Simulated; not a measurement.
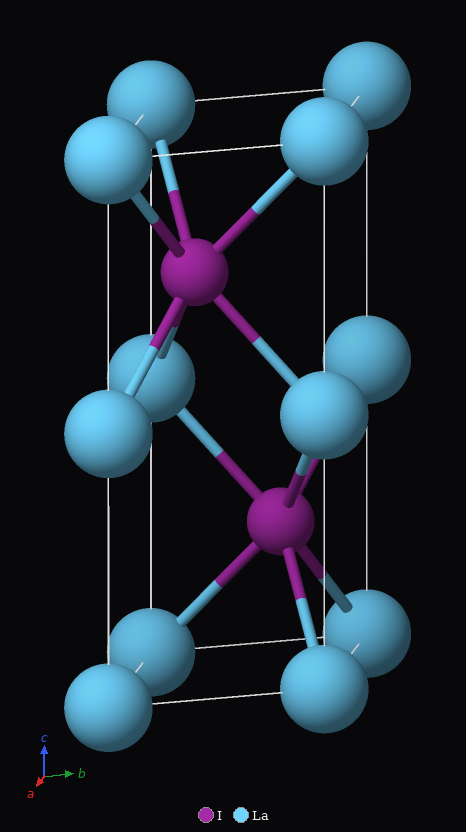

We look at a ball-and-stick model of the crystal slightly off an axis. One conventional unit cell is framed, with atoms on its boundary repeated. Cell: a = 3.92 Å, b = 3.92 Å, c = 9.68 Å, α = 90.00°, β = 90.00°, γ = 120.00°.

Origin: a structure as deposited in the Crystallography Open Database, scaled to 99.1 % of the listed volume; unrelaxed. A calculation with the program used it as input.

Notes on the structure:

Answer. The structure is one of LaI. Symmetry: P6_3/mmc (No. 194), primitive hexagonal lattice. Its structure type: nickel arsenide (NiAs) type. Cell content 2 La, 2 I; Z = 2. Each I atom has six La in a distorted trigonal prismatic arrangement at about 3.3 Å around it. Each La atom is coordinated by six I at about 3.3 Å. The bonds build a three-dimensional framework.

Results below were computed with DFT, PAW plane waves, PBEsol, spin-orbit; the settings were an energy cutoff of 420 eV, a 10×10×4 k-point grid, Fermi-Dirac smearing of 0.1 eV, no moments seeded, so the run stays non-magnetic, spinor wavefunctions.

Does it come out as a metal, or with a gap?

Answer. No gap: in this calculation bands cross the Fermi level.

List the Bader charges.

Answer. La +0.83 e; I -0.83 e.

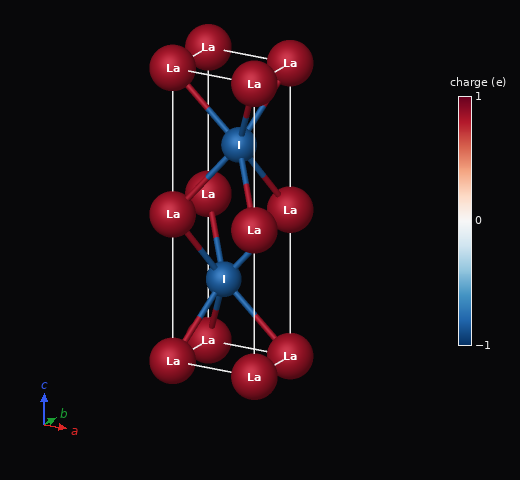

The atoms coloured by those charges. The run's cell of 4 atoms is drawn.

Is the structure in equilibrium?

Answer. No. All forces vanish to within 0.01 eV/Å. The pressure is -1.3 GPa, so the cell would contract. The stress isn't hydrostatic: its largest component is 2.2 GPa in size.

The run behind this (4 atoms in its input) took 97 s of wall time on 2 threads (processor not recorded). The program was a development build.
